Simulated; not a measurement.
## CaCl2: 8 runs along one coordinate

System: CaCl2 (I4mm, 3 atoms in the cell).
Method: DFT PBEsol, scalar-relativistic, plane waves, PAW, no spin polarisation.

The 8 runs differ only in the geometry, by a shift of atoms along one path in a fixed cell. The shift s is measured from run 5: Cl2 moves along the Cartesian direction (0.00, 0.00, 1.00), and Cl3 with it in fixed proportion. The structure derives from a Materials Project entry.

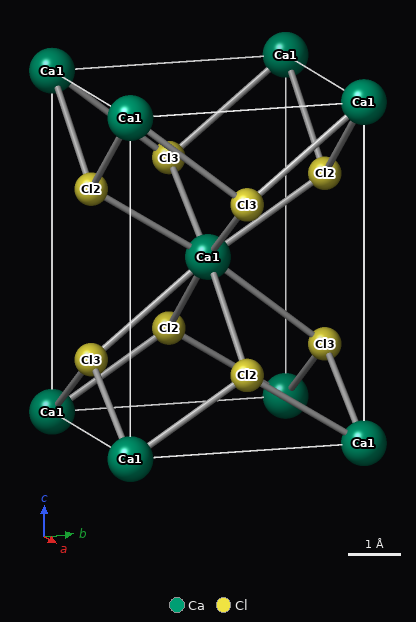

Figure 1. The structure of run 5 (ball-and-stick view of the cell 2 times as large as that of the calculation, set on its symmetry axes, seen slightly off an axis; atoms are numbered from 1 in the order of the input).

## Input of run 5
```yaml
crystal:
  lattice:
    - [0.0, 3.35497126, 3.35497126]
    - [3.35497126, 0.0, 3.35497126]
    - [3.35497126, 3.35497126, 0.0]
  atoms:
    - { symbol: Ca, position: [0.0, 0.0, 0.0] }
    - { symbol: Cl, position: [0.2779436075, 0.2779436075, 0.2220563925] }
    - { symbol: Cl, position: [0.7779436075, 0.7779436075, 0.7220563925] }
basis:
  ecutwfc: 420
kpoints:
  mp_grid: { grid: [6, 6, 6] }
hamiltonian:
  xc: pbesol
scf:
  occupations: { method: gaussian, width: 0.05 }
output:
  forces: true
  stress: true
  eigenvalues: true
```

Lattice vectors (Å) and fractional positions of run 5:
```
   0.000000    3.354971    3.354971
   3.354971    0.000000    3.354971
   3.354971    3.354971    0.000000
Ca  0.000000  0.000000  0.000000
Cl  0.277944  0.277944  0.222056
Cl  0.777944  0.777944  0.722056
```

Run 3 differs from it as follows:
```diff
-    - { symbol: Cl, position: [0.2779436075, 0.2779436075, 0.2220563925] }
-    - { symbol: Cl, position: [0.7779436075, 0.7779436075, 0.7220563925] }
+    - { symbol: Cl, position: [0.2593145358, 0.2593145358, 0.2406854642] }
+    - { symbol: Cl, position: [0.7593145358, 0.7593145358, 0.7406854642] }
```

## Results, with one run withheld

| run | shift s of Cl2 (Å) | free energy per atom, from the lowest run given (meV) | pressure (GPa) | gap on the mesh (eV) | force along the path (eV/Å) |
| --- | --- | --- | --- | --- | --- |
| 1 | −0.6875 | 76.88 | 1.47 | 4.76 | 1.019 |
| 2 | −0.4375 | 14.79 | −0.74 | 4.73 | 0.479 |
| 3 | −0.1250 | ? | ? | ? | ? |
| 4 | −0.0625 | 0.00 | −1.32 | 4.73 | −0.233 |
| 5 | 0.0000 | 6.11 | −1.07 | 4.73 | −0.354 |
| 6 | 0.1250 | 26.12 | −0.31 | 4.73 | −0.609 |
| 7 | 0.1875 | 40.20 | 0.20 | 4.74 | −0.743 |
| 8 | 0.2500 | 57.10 | 0.80 | 4.75 | −0.880 |

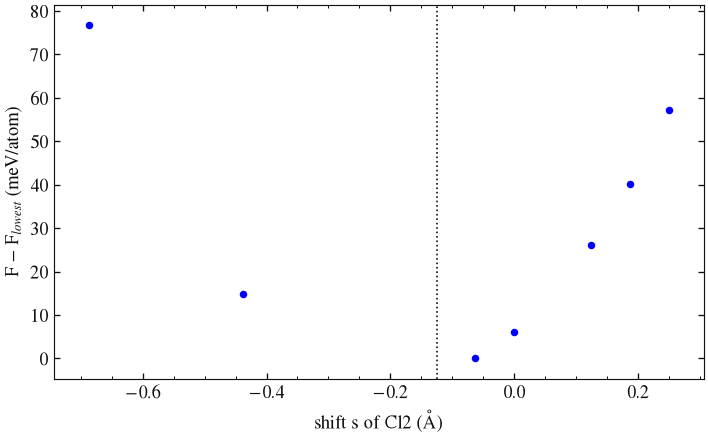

Figure 2. Free energy per atom of the runs given; the dotted line marks run 3.

Estimate the energy of run 3 from the others.

A cubic polynomial in the coordinate, fitted to the 7 runs given, misses them by at most 0.32 meV per atom. With x = s + 0.0893, it reads F = −2.2788 + 64.64 x + 325.21 x² − 6.596 x³ (meV per atom). At run 3 it gives −4.17 meV per atom, and the run itself gives −3.63. The slope of the fit gives a force −dF/ds of −0.124 eV/Å along the path (summed over the atoms that move), and the printed forces give −0.116 eV/Å. The fit has its minimum at s = −0.1884 Å. The gap on the mesh lies between 4.73 eV (run 2) and 4.76 eV (run 1); run 3 has 4.74 eV. These are gaps of this functional on this mesh, which can miss the band edges; they aren't the measured gap.

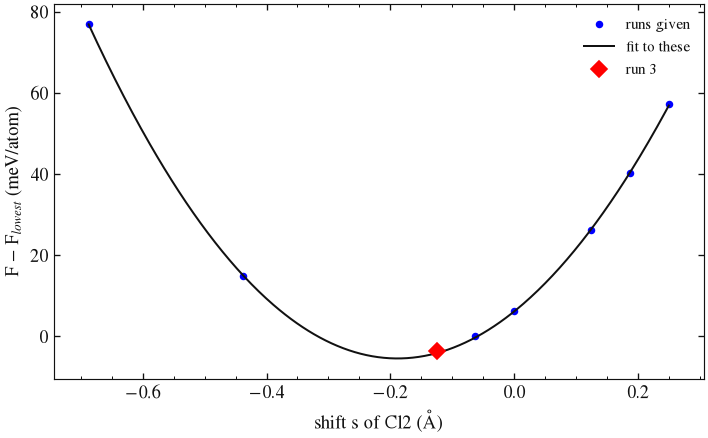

Figure 3. The fit and the withheld run.

## Output, shortened to warnings, some set-up lines, iterations and results (run 3)
```
Basis set: ecut = 420 eV, 1459 PW (Γ), exchange–correlation on 64×64×64 points (8 copies of the dense FFT grid, shifted against one another)
Symmetry: 8 space group operations
k-points: 30 of 216 (time reversal used)
Initial density: superposition of atomic densities (neutral atoms: chi_scale 0, normalization atom), corrected by the library's trained network
[...]
SCF iter   1: F=—  HF=-3922.467537 eV  |F-HF|=—  |Δ(HF+E_count)|=         —  Δρ=4.07e-3  dr2=1.71e-2  ethr=1.77e-3  ⟨swp⟩=7.0  Hψ=2970  notcnv=0
SCF iter   2: F=—  HF=-3922.462273 eV  |F-HF|=—  |Δ(HF+E_count)|=   5.26e-3  Δρ=1.18e-3  dr2=5.57e-4  ethr=7.13e-5  ⟨swp⟩=2.0  Hψ=1035  notcnv=0
SCF iter   3: F=—  HF=-3922.462450 eV  |F-HF|=—  |Δ(HF+E_count)|=   1.77e-4  Δρ=4.81e-4  dr2=9.26e-5  ethr=2.32e-6  ⟨swp⟩=2.4  Hψ=747  notcnv=0
SCF iter   4: F=—  HF=-3922.462542 eV  |F-HF|=—  |Δ(HF+E_count)|=   9.20e-5  Δρ=6.10e-5  dr2=2.30e-6  ethr=3.86e-7  ⟨swp⟩=2.4  Hψ=652  notcnv=0
SCF iter   5: F=-3922.462545 eV  HF=-3922.462545 eV  |F-HF|=3.86e-7  |Δ(HF+E_count)|=   2.95e-6  Δρ=9.85e-6  dr2=7.74e-8  ethr=9.58e-9  ⟨swp⟩=2.0  Hψ=821  notcnv=0
SCF iter   6: F=-3922.462545 eV  HF=-3922.462545 eV  |F-HF|=1.45e-8  |Δ(HF+E_count)|=   4.52e-7  Δρ=2.21e-6  dr2=3.78e-9  ethr=3.23e-10  ⟨swp⟩=2.3  Hψ=1725  notcnv=0
SCF 1 converged in 6 iterations: F = -3922.462545 eV  dr2 = 3.78e-9
SCF converged after 6 iterations
Free energy (F): -3922.462545 eV
Harris-Foulkes:  -3922.462545 eV  (|F-HF|=1.45e-8)
Internal energy: -3922.462545 eV  (E = F + TS)
E sigma→0 (E₀):  -3922.462545 eV
Fermi energy:    5.708272 eV
--- Per-component energies (eV) ---
  E_band       = -190.507244
  E_kinetic    = 599.270773
  E_local      = -1253.297370  (includes V_loc(G=0)·N_el)
  E_nonlocal   = 122.011350
  E_hartree    = 407.340824
  E_xc         = -348.383591
  E_vxc        = -413.872007  (∫ρ·V_xc dr)
  E_paw        = -2120.292769  (= ΣΔE_a)
  E_vpaw       = -59.301803  (= ΣTr[D̂ρ^β])
  E_aug_tail   = 0.000180  (compensation charges beyond the density's cutoff)
  E_ewald      = -1329.387601
  E_core_change = 0.275659  (= ΣΔE_core)
  E_smearing   = -0.000000  (= −TS)
  E_closure    = -0.000000  (closes the sum)
  Σ components = -3922.462545   (vs F -3922.462545, Δ=0.00e0)
--- Forces (eV/Å), atoms counted from 1 ---
  atom   1  Ca    -0.00000000     0.00000000     0.11584413
  atom   2  Cl     0.00000000    -0.00000000    -0.05792318
  atom   3  Cl     0.00000000     0.00000000    -0.05792318
  max |Σ_I F_I| component: 2.23e-6 eV/Å
--- Stress (GPa, compression-positive) ---
       -1.457303       0.000000       0.000000
        0.000000      -1.457303       0.000000
        0.000000       0.000000      -1.466702
  P = ⅓ Tr σ = -1.4604 GPa (-14.604 kbar)
```

Run times: 8 timed runs behind this (PBEsol single point; inputs of 3 atoms) took 2.2 to 2.3 s of wall time each (median 2.2 s), on one thread (processor not recorded). The program was a development build.
